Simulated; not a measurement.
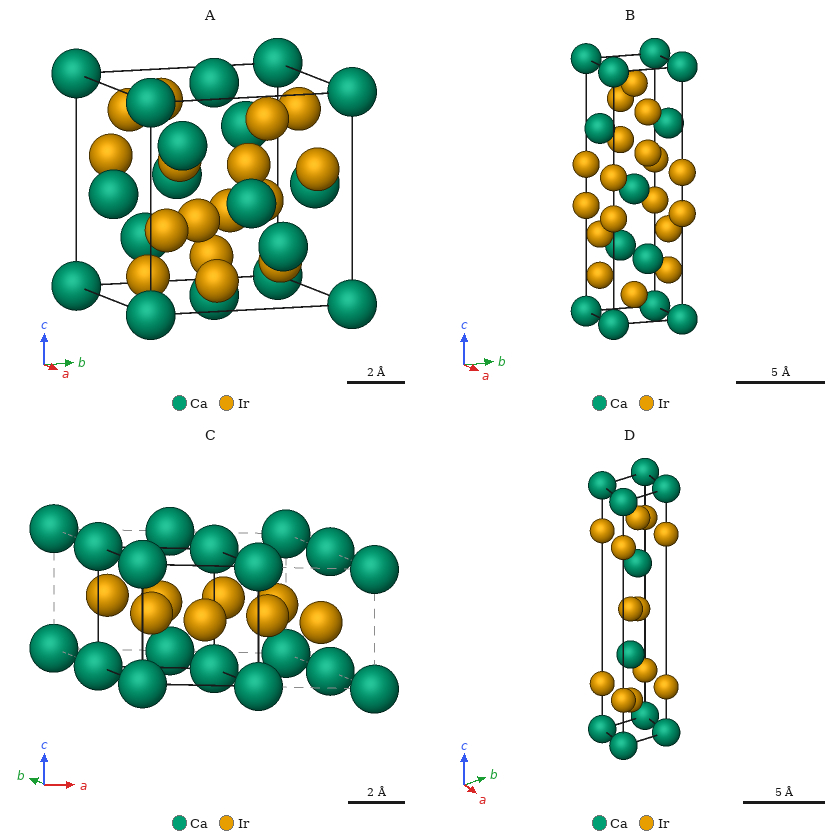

Four structures of CaIr₂, each relaxed to rest (conventional cells in solid outline, small ones repeated, each panel with its own scale). Method: DFT PBE, scalar-relativistic, plane waves, PAW, without spin polarisation.

### Give the type and space group of each panel.

A: cubic Laves phase (C15, MgCu₂ type), Fd-3m; B: 12 atoms a cell on a body-centred tetragonal lattice, I4_1/amd; C: AlB₂ type, P6/mmm; D: 9 atoms a cell on a rhombohedral (trigonal R) lattice, R-3m.

### Rank them by energy, lowest first.

A, then B (+240 meV/atom), C (+304 meV/atom) and D (+570 meV/atom), energies at zero smearing.

### Collect the results in a table.

| panel | structure | E − E(lowest) (meV/atom) | volume (Å³/atom) | gap (eV) |
| --- | --- | --- | --- | --- |
| A | Fd-3m | 0 | 18.1 | metal |
| B | I4_1/amd | 240 | 21.6 | metal |
| C | P6/mmm | 304 | 22.2 | metal |
| D | R-3m | 570 | 24.4 | metal |

Some of these may be structure types tried for this composition rather than known phases, and the most stable form need not be among them. Gaps are taken on the k-mesh or band path of each run.

Run times: 4 timed runs behind this (PBE cell relaxation; inputs of 3 to 6 atoms) needed 13 s to 3.6 min of wall time each, on 1 to 2 threads of various Arm Neoverse and Intel Xeon processors. The hosts were shared, and the program was a development build.
